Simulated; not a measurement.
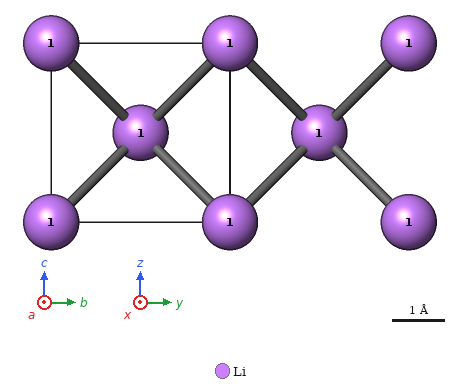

Energy scan for solid Li (Im-3m), in which the cell is strained in shear in the yz plane, with the atoms kept at their fractional coordinates. x, y and z are the Cartesian axes of the input. The picture shows the reference cell. A ball-and-stick model of the conventional cell (2 times the calculation's cell), repeated 3 × 2 × 1 with one cell outlined, seen along the a axis. Lengths and directions refer to the drawn axes.

Method: DFT r2SCAN, scalar-relativistic, plane waves, PAW. Settings: plane-wave cutoff 500 eV; k-point mesh 20 × 20 × 20; occupations gaussian; smearing width 0.15 eV; no spin polarisation. Energies (free energies at the smearing named) are counted from the cell as listed in its source, which wasn't relaxed.

```
Li
1.0
    -1.75000    1.75000    1.75000
     1.75000   -1.75000    1.75000
     1.75000    1.75000   -1.75000
Li
1
Direct
  0.00000 0.00000 0.00000
```

Predict the energy profile (the strain: −0.1000, −0.0750, −0.0500, −0.0250, 0.0000, 0.0250, 0.0500, 0.0750, 0.0875, 0.1000).

Answer.
| engineering shear strain | ΔE (meV/atom) |
| --- | --- |
| −0.1000 | 7.70 |
| −0.0750 | 4.38 |
| −0.0500 | 1.96 |
| −0.0250 | 0.49 |
| 0.0000 | 0.00 |
| 0.0250 | 0.49 |
| 0.0500 | 1.96 |
| 0.0750 | 4.38 |
| 0.0875 | 5.93 |
| 0.1000 | 7.70 |

Points that are alike by symmetry were computed once.

Of the computed points the lowest is at the strain 0.00, 0.00 meV/atom. The end points stand at 7.70 meV/atom (−0.10) and 7.70 meV/atom (0.10). The distortion takes the space group from Im-3m to Fmmm. At the strain −0.10 the cell of the drawing goes b 3.500 → 3.504 Å, c 3.500 → 3.504 Å, α 90.0° → 95.7°.

As a plot (hollow markers are points alike by symmetry):

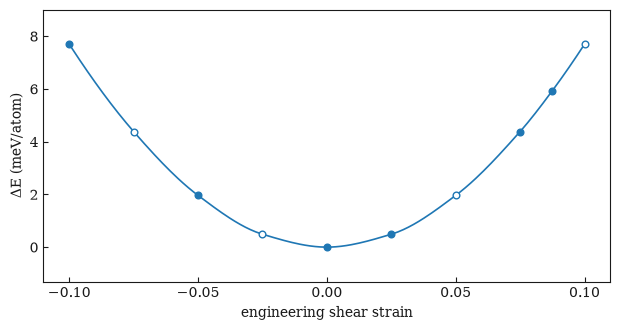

Cost: 6 of the runs behind this (r2SCAN single point) took 3.5 to 16 s of wall time each (median 15 s), on one thread (processor not recorded). The program was a development build.
